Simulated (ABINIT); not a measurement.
# Effective mass calculation of CdCl2 (part 2 of 2)

Continued. System: CdCl2 (3 atoms in the cell). Method: Kohn-Sham DFT of a periodic cell, PBE, SG15 NC PBE v1.2, no spin polarisation (ABINIT 10.8.3); cutoff 707.5 eV, 3×3×3 k-mesh, fixed occupations. The structure derives from an entry of the Crystallography Open Database. The settings are looser than a standard set-up, so the numbers are not reference values.

Geometry of the input (Å; fractional positions):
```
1.9250  1.1114  5.8200
-1.9250  1.1114  5.8200
0.0000  -2.2228  5.8200
Cd 0.0000  0.0000  0.0000
Cl 0.7500  0.7500  0.7500
Cl 0.2500  0.2500  0.2500
```

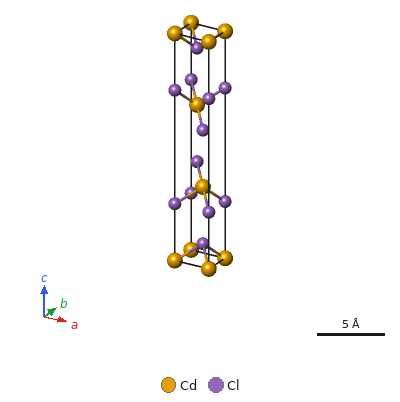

Fig. 1: The structure (ball-and-stick view of the cell 3 times as large as that of the calculation, set on its symmetry axes, seen slightly off an axis).

### Log, continued
```
================================================================================
== DATASET  2 ==================================================================

--- !DatasetInfo
iteration_state: {dtset: 2, }
dimensions: {natom: 3, nkpt: 2, mband: 22, nsppol: 1, nspinor: 1, nspden: 1, mpw: 3205, }
cutoff_energies: {ecut:  26.0, pawecutdg:  -1.0, }
electrons: {nelect:   3.40000000E+01, charge:   0.00000000E+00, occopt:   1.00000000E+00, tsmear:   1.00000000E-02, }
meta: {optdriver: 0, ionmov: 0, optcell: 0, iscf: -2, paral_kgb: 0, }
...

 mkfilename : getden/=0, take file _DEN from output of DATASET   1.

 Exchange-correlation functional for the present dataset will be:
  GGA: Perdew-Burke-Ernzerhof functional - ixc=11
  J.P.Perdew, K.Burke, M.Ernzerhof, PRL 77, 3865 (1996)

 Real(R)+Recip(G) space primitive vectors, cartesian coordinates (Bohr,Bohr^-1):
 R(1)=  3.6377228  2.1002402 10.9982061  G(1)=  0.1374486  0.0793560  0.0303080
 R(2)= -3.6377228  2.1002402 10.9982061  G(2)= -0.1374486  0.0793560  0.0303080
 R(3)=  0.0000000 -4.2004805 10.9982061  G(3)=  0.0000000 -0.1587120  0.0303080
 Unit cell volume ucvol=  5.0416382E+02 bohr^3
 Angles (23,13,12)=  3.59964387E+01  3.59964387E+01  3.59964387E+01 degrees

 getcut: wavevector=  0.0000  0.0000  0.0000  ngfft=  60  60  60
         ecut(hartree)=     26.000   => boxcut(ratio)=   2.22066

 getcut : COMMENT -
  Note that boxcut > 2.2 ; recall that boxcut=Gcut(box)/Gcut(sphere) = 2
  is sufficient for exact treatment of convolution.
  Such a large boxcut is a waste : you could raise ecut
  e.g. ecut=   32.053621 Hartrees makes boxcut=2

--------------------------------------------------------------------------------

================================================================================
 Non-SCF case, kpt    1 (  0.50000  0.50000  0.00000), residuals and eigenvalues=
  6.26E-21  3.40E-21  1.60E-21  2.62E-21  4.85E-21  3.83E-21  2.36E-21  5.97E-21
  4.82E-21  2.74E-21  4.35E-21  2.06E-21  5.09E-21  2.19E-21  8.30E-21  3.51E-21
  6.79E-21  5.00E-21  2.61E-21  2.84E-21  5.83E-16  2.13E-12
 -3.6284E+00 -2.1966E+00 -2.1965E+00 -2.1963E+00 -4.2261E-01 -4.2130E-01
 -1.7835E-01 -1.7733E-01 -1.6769E-01 -1.6382E-01 -1.6162E-01 -6.6613E-02
 -4.5795E-02  1.0983E-03  1.8119E-02  5.6631E-02  6.0050E-02  2.2207E-01
  3.0336E-01  3.9242E-01  4.1039E-01  4.2634E-01
 Non-SCF case, kpt    2 (  0.00000  0.00000  0.00000), residuals and eigenvalues=
  6.67E-21  1.97E-21  6.05E-21  3.23E-21  4.60E-21  3.54E-21  2.85E-21  9.76E-21
  4.96E-21  4.69E-21  3.59E-21  1.99E-21  7.20E-21  2.59E-21  7.88E-21  3.26E-21
  7.36E-21  2.18E-21  2.10E-21  3.50E-21  8.12E-21  1.67E-11
 -3.6284E+00 -2.1965E+00 -2.1965E+00 -2.1963E+00 -4.4392E-01 -4.1730E-01
 -1.8230E-01 -1.8230E-01 -1.7673E-01 -1.6791E-01 -1.6791E-01 -5.2055E-02
  3.7397E-02  3.7397E-02  5.1683E-02  5.1683E-02  5.2787E-02  1.8542E-01
  2.8919E-01  3.9689E-01  3.9689E-01  4.7028E-01

--- !ResultsGS
iteration_state: {dtset: 2, }
comment   : Summary of ground state results
lattice_vectors:
- [  3.6377228,   2.1002402,  10.9982061, ]
- [ -3.6377228,   2.1002402,  10.9982061, ]
- [  0.0000000,  -4.2004805,  10.9982061, ]
lattice_lengths: [  11.77304,   11.77304,   11.77304, ]
lattice_angles: [ 35.996,  35.996,  35.996, ] # degrees, (23, 13, 12)
lattice_volume:   5.0416382E+02
convergence: {deltae:  0.000E+00, res2:  0.000E+00, residm:  9.755E-21, diffor:  0.000E+00, }
etotal    :  -1.85743096E+02
entropy   :   0.00000000E+00
fermie    :   5.90087622E-02
cartesian_stress_tensor: null
pressure_GPa: null
xred      :
- [  0.0000E+00,   0.0000E+00,   0.0000E+00, Cd]
- [  7.5000E-01,   7.5000E-01,   7.5000E-01, Cl]
- [  2.5000E-01,   2.5000E-01,   2.5000E-01, Cl]
cartesian_forces: null
force_length_stats: {min: null, max: null, mean: null, }
...

 Integrated electronic density in atomic spheres:
 ------------------------------------------------
 Atom  Sphere_radius  Integrated_density
    1        2.00000         17.02674712
    2        2.00000          5.05664200
    3        2.00000          5.05664200
================================================================================

 ----iterations are completed or convergence reached----

 Mean square residual over all n,k,spin=   42.789E-22; max=  97.550E-22
 reduced coordinates (array xred) for    3 atoms
       0.000000000000      0.000000000000      0.000000000000
       0.750000000000      0.750000000000      0.750000000000
       0.250000000000      0.250000000000      0.250000000000

 cartesian coordinates (angstrom) at end:
    1      0.00000000000000     0.00000000000000     0.00000000000000
    2     -0.00000000000000     0.00000000046725    13.09499999971315
    3      0.00000000000000     0.00000000015575     4.36499999990438
 length scales= 11.773044318737 11.773044318737 11.773044318737 bohr
              =  6.230026752200  6.230026752200  6.230026752200 angstroms
 Eigenvalues (hartree) for nkpt=   2  k points:
 kpt#   1, nband= 22, wtk=  1.00000, kpt=  0.5000  0.5000  0.0000 (reduced coord)
  -3.62837   -2.19657   -2.19653   -2.19633   -0.42261   -0.42130   -0.17835   -0.17733
  -0.16769   -0.16382   -0.16162   -0.06661   -0.04580    0.00110    0.01812    0.05663
   0.06005    0.22207    0.30336    0.39242    0.41039    0.42634
 kpt#   2, nband= 22, wtk=  1.00000, kpt=  0.0000  0.0000  0.0000 (reduced coord)
  -3.62837   -2.19652   -2.19652   -2.19634   -0.44392   -0.41730   -0.18230   -0.18230
  -0.17673   -0.16791   -0.16791   -0.05205    0.03740    0.03740    0.05168    0.05168
   0.05279    0.18542    0.28919    0.39689    0.39689    0.47028

================================================================================
== DATASET  3 ==================================================================

--- !DatasetInfo
iteration_state: {dtset: 3, }
dimensions: {natom: 3, nkpt: 2, mband: 22, nsppol: 1, nspinor: 1, nspden: 1, mpw: 3205, }
cutoff_energies: {ecut:  26.0, pawecutdg:  -1.0, }
electrons: {nelect:   3.40000000E+01, charge:   0.00000000E+00, occopt:   1.00000000E+00, tsmear:   1.00000000E-02, }
meta: {optdriver: 1, rfelfd: 2, }
...

 mkfilename : getwfk/=0, take file _WFK from output of DATASET   2.

 mkfilename : getden/=0, take file _DEN from output of DATASET   1.

 Exchange-correlation functional for the present dataset will be:
  GGA: Perdew-Burke-Ernzerhof functional - ixc=11
  J.P.Perdew, K.Burke, M.Ernzerhof, PRL 77, 3865 (1996)

 Real(R)+Recip(G) space primitive vectors, cartesian coordinates (Bohr,Bohr^-1):
 R(1)=  3.6377228  2.1002402 10.9982061  G(1)=  0.1374486  0.0793560  0.0303080
 R(2)= -3.6377228  2.1002402 10.9982061  G(2)= -0.1374486  0.0793560  0.0303080
 R(3)=  0.0000000 -4.2004805 10.9982061  G(3)=  0.0000000 -0.1587120  0.0303080
 Unit cell volume ucvol=  5.0416382E+02 bohr^3
 Angles (23,13,12)=  3.59964387E+01  3.59964387E+01  3.59964387E+01 degrees
 setup1 : take into account q-point for computing boxcut.

 getcut: wavevector=  0.0000  0.0000  0.0000  ngfft=  60  60  60
         ecut(hartree)=     26.000   => boxcut(ratio)=   2.22066

 getcut : COMMENT -
  Note that boxcut > 2.2 ; recall that boxcut=Gcut(box)/Gcut(sphere) = 2
  is sufficient for exact treatment of convolution.
  Such a large boxcut is a waste : you could raise ecut
  e.g. ecut=   32.053621 Hartrees makes boxcut=2

--- Pseudopotential description ------------------------------------------------
- pspini: atom type   1  psp file is ./Cd_ONCV_PBE-1.2.upf
  48.00000  20.00000  150105                  znucl, zion, pspdat
12 -101130 2 -1 602                           pspcod,pspxc,lmax,lloc,mmax
     nproj     2     2     2

- pspini: atom type   2  psp file is ./Cl_ONCV_PBE-1.2.upf
  17.00000   7.00000  150415                  znucl, zion, pspdat
12 -101130 1 -1 602                           pspcod,pspxc,lmax,lloc,mmax
     nproj     2     2     0

--------------------------------------------------------------------------------

 ==>  initialize data related to q vector <==

 The list of irreducible perturbations for this q vector is:
    1)    idir= 1    ipert=   4
    2)    idir= 2    ipert=   4
    3)    idir= 3    ipert=   4

================================================================================

--------------------------------------------------------------------------------
 Perturbation wavevector (in red.coord.)   0.000000  0.000000  0.000000
 Perturbation : derivative vs k along direction   1
 The set of symmetries contains only one element for this perturbation.
 symkpt : not enough symmetry to change the number of k points.

--------------------------------------------------------------------------------

--------------------------------------------------------------------------------

 Initialisation of the first-order wave-functions :
  ireadwf=   0

--- !BeginCycle
iteration_state: {dtset: 3, }
solver: {iscf: -3, nstep: 200, nline: 4, wfoptalg: 0, }
tolerances: {tolwfr: 1.00E-20, }
...

     iter   2DEtotal(Ha)        deltaE(Ha) residm    vres2
-ETOT  1  -46.504613891220     -4.650E+01 3.305E-02 0.000E+00
 ETOT  2  -46.523662887416     -1.905E-02 6.503E-04 0.000E+00
 ETOT  3  -46.523668797670     -5.910E-06 9.840E-06 0.000E+00
 ETOT  4  -46.523668804044     -6.375E-09 1.919E-07 0.000E+00
 ETOT  5  -46.523668804060     -1.595E-11 3.169E-09 0.000E+00
 ETOT  6  -46.523668804060     -1.421E-14 7.542E-11 0.000E+00
 ETOT  7  -46.523668804060      6.395E-14 1.391E-12 0.000E+00
 ETOT  8  -46.523668804060     -7.105E-15 3.608E-14 0.000E+00
 ETOT  9  -46.523668804060      0.000E+00 7.055E-16 0.000E+00
 ETOT 10  -46.523668804060      1.421E-14 1.935E-17 0.000E+00
 ETOT 11  -46.523668804060      0.000E+00 3.813E-19 0.000E+00
 ETOT 12  -46.523668804060     -1.421E-14 1.085E-20 0.000E+00
 ETOT 13  -46.523668804060     -7.105E-15 9.459E-21 0.000E+00

 At SCF step   13   max residual=  9.46E-21 < tolwfr=  1.00E-20 =>converged.
================================================================================

 ----iterations are completed or convergence reached----

 Mean square residual over all n,k,spin=   42.972E-22; max=  94.590E-22
 dfpt_looppert : ek2=    7.0087967788E+01
          f-sum rule ratio=    1.1691311442E+00
 Expectation of eigenvalue derivatives (hartree) for nkpt=   2  k points:
  (in case of degenerate eigenvalues, averaged derivative)
 kpt#   1, nband= 22, wtk=  0.50000, kpt=  0.5000  0.5000  0.0000 (reduced coord)
   0.00000    0.00000   -0.00000    0.00000    0.00000   -0.00000   -0.00000   -0.00000
   0.00000   -0.00000   -0.00000    0.00000   -0.00000    0.00000   -0.00000   -0.00000
  -0.00000   -0.00000   -0.00000   -0.00000    0.00000   -0.00000
 prteigrs : prtvol=0 or 1, do not print more k-points.

 2DEtotal=   -0.4652366880E+02 Ha. Also 2DEtotal=   -0.126597352141E+04 eV
    (  non-var. 2DEtotal :   -4.6523668804E+01 Ha)

--------------------------------------------------------------------------------
 Perturbation wavevector (in red.coord.)   0.000000  0.000000  0.000000
 Perturbation : derivative vs k along direction   2
 The set of symmetries contains only one element for this perturbation.
 symkpt : not enough symmetry to change the number of k points.

--------------------------------------------------------------------------------

--------------------------------------------------------------------------------

 Initialisation of the first-order wave-functions :
  ireadwf=   0

--- !BeginCycle
iteration_state: {dtset: 3, }
solver: {iscf: -3, nstep: 200, nline: 4, wfoptalg: 0, }
tolerances: {tolwfr: 1.00E-20, }
...

     iter   2DEtotal(Ha)        deltaE(Ha) residm    vres2
-ETOT  1  -46.504782505164     -4.650E+01 3.355E-02 0.000E+00
 ETOT  2  -46.523662071025     -1.888E-02 8.685E-04 0.000E+00
 ETOT  3  -46.523668030156     -5.959E-06 9.399E-06 0.000E+00
 ETOT  4  -46.523668036485     -6.329E-09 2.362E-07 0.000E+00
 ETOT  5  -46.523668036501     -1.619E-11 2.968E-09 0.000E+00
 ETOT  6  -46.523668036501     -7.105E-15 8.647E-11 0.000E+00
 ETOT  7  -46.523668036501      2.842E-14 1.225E-12 0.000E+00
 ETOT  8  -46.523668036501     -7.105E-15 3.835E-14 0.000E+00
 ETOT  9  -46.523668036501     -7.105E-15 5.840E-16 0.000E+00
 ETOT 10  -46.523668036501      7.105E-15 1.914E-17 0.000E+00
 ETOT 11  -46.523668036501      0.000E+00 2.962E-19 0.000E+00
 ETOT 12  -46.523668036501      0.000E+00 1.002E-20 0.000E+00
 ETOT 13  -46.523668036501     -7.105E-15 9.809E-21 0.000E+00

 At SCF step   13   max residual=  9.81E-21 < tolwfr=  1.00E-20 =>converged.
================================================================================

 ----iterations are completed or convergence reached----

 Mean square residual over all n,k,spin=   45.322E-22; max=  98.090E-22
 dfpt_looppert : ek2=    7.0087967788E+01
          f-sum rule ratio=    1.1691311187E+00
 Expectation of eigenvalue derivatives (hartree) for nkpt=   2  k points:
  (in case of degenerate eigenvalues, averaged derivative)
 kpt#   1, nband= 22, wtk=  0.50000, kpt=  0.5000  0.5000  0.0000 (reduced coord)
  -0.00000    0.00000    0.00000    0.00000    0.00000   -0.00000   -0.00000    0.00000
   0.00000    0.00000    0.00000    0.00000   -0.00000   -0.00000    0.00000   -0.00000
   0.00000   -0.00000   -0.00000   -0.00000   -0.00000   -0.00000
 prteigrs : prtvol=0 or 1, do not print more k-points.

 2DEtotal=   -0.4652366804E+02 Ha. Also 2DEtotal=   -0.126597350052E+04 eV
    (  non-var. 2DEtotal :   -4.6523668036E+01 Ha)

--------------------------------------------------------------------------------
 Perturbation wavevector (in red.coord.)   0.000000  0.000000  0.000000
 Perturbation : derivative vs k along direction   3
 The set of symmetries contains only one element for this perturbation.
 symkpt : not enough symmetry to change the number of k points.

--------------------------------------------------------------------------------

--------------------------------------------------------------------------------

 Initialisation of the first-order wave-functions :
  ireadwf=   0

--- !BeginCycle
iteration_state: {dtset: 3, }
solver: {iscf: -3, nstep: 200, nline: 4, wfoptalg: 0, }
tolerances: {tolwfr: 1.00E-20, }
...

     iter   2DEtotal(Ha)        deltaE(Ha) residm    vres2
-ETOT  1  -43.944080410927     -4.394E+01 4.003E-02 0.000E+00
 ETOT  2  -43.964149474084     -2.007E-02 1.157E-03 0.000E+00
 ETOT  3  -43.964155948402     -6.474E-06 1.078E-05 0.000E+00
 ETOT  4  -43.964155956351     -7.949E-09 2.623E-07 0.000E+00
 ETOT  5  -43.964155956374     -2.378E-11 3.781E-09 0.000E+00
 ETOT  6  -43.964155956375     -2.203E-13 1.056E-10 0.000E+00
 ETOT  7  -43.964155956374      7.105E-14 1.657E-12 0.000E+00
 ETOT  8  -43.964155956374      3.553E-14 4.895E-14 0.000E+00
 ETOT  9  -43.964155956374      0.000E+00 8.220E-16 0.000E+00
 ETOT 10  -43.964155956374      0.000E+00 2.504E-17 0.000E+00
 ETOT 11  -43.964155956374     -1.421E-14 4.328E-19 0.000E+00
 ETOT 12  -43.964155956374      1.421E-14 1.346E-20 0.000E+00
 ETOT 13  -43.964155956374     -1.421E-14 9.394E-21 0.000E+00

 At SCF step   13   max residual=  9.39E-21 < tolwfr=  1.00E-20 =>converged.
================================================================================

 ----iterations are completed or convergence reached----

 Mean square residual over all n,k,spin=   43.261E-22; max=  93.938E-22
 dfpt_looppert : ek2=    7.0087967776E+01
          f-sum rule ratio=    1.0904558920E+00
 Expectation of eigenvalue derivatives (hartree) for nkpt=   2  k points:
  (in case of degenerate eigenvalues, averaged derivative)
 kpt#   1, nband= 22, wtk=  0.50000, kpt=  0.5000  0.5000  0.0000 (reduced coord)
   0.00000   -0.00000   -0.00000   -0.00000   -0.00000    0.00000   -0.00000    0.00000
   0.00000    0.00000   -0.00000   -0.00000    0.00000   -0.00000    0.00000    0.00000
  -0.00000    0.00000    0.00000    0.00000   -0.00000   -0.00000
 prteigrs : prtvol=0 or 1, do not print more k-points.

 2DEtotal=   -0.4396415596E+02 Ha. Also 2DEtotal=   -0.119632562871E+04 eV
    (  non-var. 2DEtotal :   -4.3964155956E+01 Ha)

 CALCULATION OF EFFECTIVE MASSES
 NOTE : Additional infos (eff. mass eigenvalues, eigenvectors and, if degenerate, average mass) are available in stdout.

 K-point ( 0.500, 0.500, 0.000) | band =    17
 Effective mass tensor:
             -1.8787718579              0.0000019860              0.0000010700
              0.0000019860            -67.2050756433            -38.3347504307
              0.0000010700            -38.3347504307            -22.6100765261
 Effective mass tensor eigenvalues:
            -89.2554235764             -1.8787718579             -0.5597285930
 Angular average effective mass 1/(<1/m>)=  -1.2875279165
 Angular average effective mass for Frohlich model (<m**0.5>)**2=  -2.1179364698
 Effective masses along directions: (cart. coord. / red. coord. -> eff. mass)
    1:   1.000000  0.000000  0.000000 /   0.707107 -0.707107  0.000000 ->  -1.8787718579
    2:   0.000000  1.000000  0.000000 /   0.408248  0.408248 -0.816497 ->  -2.2095817586
    3:   0.000000  0.000000  1.000000 /   0.577350  0.577350  0.577350 ->  -0.7433785644
    4:   0.707107  0.707107  0.000000 /   0.788675 -0.211325 -0.577350 ->  -2.0307928648
    5:   0.577350  0.577350  0.577350 /   0.820742  0.463954  0.333361 ->  -3.7717233608

 K-point ( 0.000, 0.000, 0.000) | band =    18
 Effective mass tensor:
              0.3578389797             -0.0000000000             -0.0000000000
             -0.0000000000              0.3578389797             -0.0000000000
             -0.0000000000             -0.0000000000              0.3877571808
 Effective mass tensor eigenvalues:
              0.3578389797              0.3578389797              0.3877571808
 Angular average effective mass 1/(<1/m>)=   0.3672851940
 Angular average effective mass for Frohlich model (<m**0.5>)**2=   0.3674408447
 Effective masses along directions: (cart. coord. / red. coord. -> eff. mass)
    1:   1.000000  0.000000  0.000000 /   0.707107 -0.707107  0.000000 ->   0.3578389797
    2:   0.000000  1.000000  0.000000 /   0.408248  0.408248 -0.816497 ->   0.3578389797
    3:   0.000000  0.000000  1.000000 /   0.577350  0.577350  0.577350 ->   0.3877571808
    4:   0.707107  0.707107  0.000000 /   0.788675 -0.211325 -0.577350 ->   0.3578389797
    5:   0.577350  0.577350  0.577350 /   0.820742  0.463954  0.333361 ->   0.3672851940

 END OF EFFECTIVE MASSES SECTION

================================================================================

 ---- first-order wavefunction calculations are completed ----

 Total localisation tensor (bohr^2) in cartesian coordinates
  WARNING : still subject to testing - especially symmetries.
      direction              matrix element
   alpha     beta       real part   imaginary part
     1        1       0.7760037671    0.0000000000
     1        2       0.0000000094   -0.0000000000
     1        3       0.0000000495   -0.0000000000
     2        1       0.0000000094   -0.0000000000
     2        2       0.7058081269    0.0000000000
     2        3       0.1837947170    0.0000000000
     3        1       0.0000000495   -0.0000000000
     3        2       0.1837947170    0.0000000000
     3        3      10.1587165181    0.0000000000

 respfn : d/dk was computed, but no 2DTE, so no DDB output.

== END DATASET(S) ==============================================================
================================================================================

 -outvars: echo values of variables after computation  --------
            acell      1.1773044319E+01  1.1773044319E+01  1.1773044319E+01 Bohr
           etotal1    -1.8574309612E+02
           etotal3    -4.3964155956E+01
            fcart1    -0.0000000000E+00 -0.0000000000E+00 -0.0000000000E+00
                       4.4092941015E-19 -2.5277014395E-19 -1.3986405870E-03
                      -4.4092941015E-19  2.5277014395E-19  1.3986405870E-03
            rprim      3.0898743720E-01  1.7839398010E-01  9.3418539460E-01
                      -3.0898743720E-01  1.7839398010E-01  9.3418539460E-01
                       0.0000000000E+00 -3.5678796010E-01  9.3418539460E-01
           strten1    -6.8484218571E-05 -6.8484220331E-05 -4.8792052902E-05
                      -2.4325833672E-13  0.0000000000E+00  0.0000000000E+00
           xangst      0.0000000000E+00  0.0000000000E+00  0.0000000000E+00
                      -2.1283957077E-17  4.6725202398E-10  1.3095000000E+01
                       0.0000000000E+00  1.5575055716E-10  4.3649999999E+00
             xred      0.0000000000E+00  0.0000000000E+00  0.0000000000E+00
                       7.5000000000E-01  7.5000000000E-01  7.5000000000E-01
                       2.5000000000E-01  2.5000000000E-01  2.5000000000E-01
 Calculation completed.
```

Run time: the ABINIT run behind this (3 atoms in its input) needed 68 s (wall time) on one thread of Arm Neoverse V1. Command: `abinit run.abi > log 2>&1`. The host was shared with other jobs.
